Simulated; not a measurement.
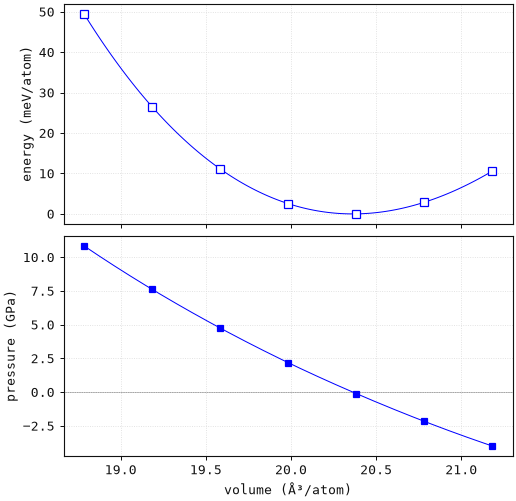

Calculation: plane-wave DFT, no spin polarisation; energies at scaled volumes of the given cell, shape and fractions fixed, counted from the fit's minimum, third-order Birch-Murnaghan fit. Level: PBE.

```json
{"setting": "k mesh", "value": "8×8×8"}
{"setting": "occupations", "value": "Fermi–Dirac"}
{"setting": "smearing width", "value": "0.05 eV"}
{"setting": "potentials", "value": "built-in PAW"}
{"setting": "wave cutoff", "value": "420 eV"}
{"setting": "density cutoff", "value": "1680 eV"}
```

Cell as given: a = 5.951 Å, b = 5.951 Å, c = 5.951 Å, α = 136.11°, β = 136.11°, γ = 63.80°; 5 atoms.

Energy and pressure against volume for LaGe₃Ir, space group I4mm (No. 107).

A third-order Birch–Murnaghan fit gives V0 = 20.36 Å³/atom, B0 = 111 GPa and B′ = 4.7. The energy is 49.53 meV/atom at volume 18.78 Å³/atom and 10.58 meV/atom at 21.18 Å³/atom; the lowest computed point is at volume 20.38 Å³/atom (0.01 meV/atom), in a single well. The pressure falls from 10.85 GPa at volume 18.78 Å³/atom to −3.99 GPa at 21.18 Å³/atom, and changes sign near 20.36 Å³/atom.

Limits of the calculation: the atomic fractions, and in a volume scan the shape, are frozen while scaling, which makes layered, chain and framework solids too stiff.

Time and hardware: the PBE equation of state behind this (5 atoms in its input) took 2 min on 2 threads of Arm Neoverse V1. The host was shared with other jobs. The program was a development build.
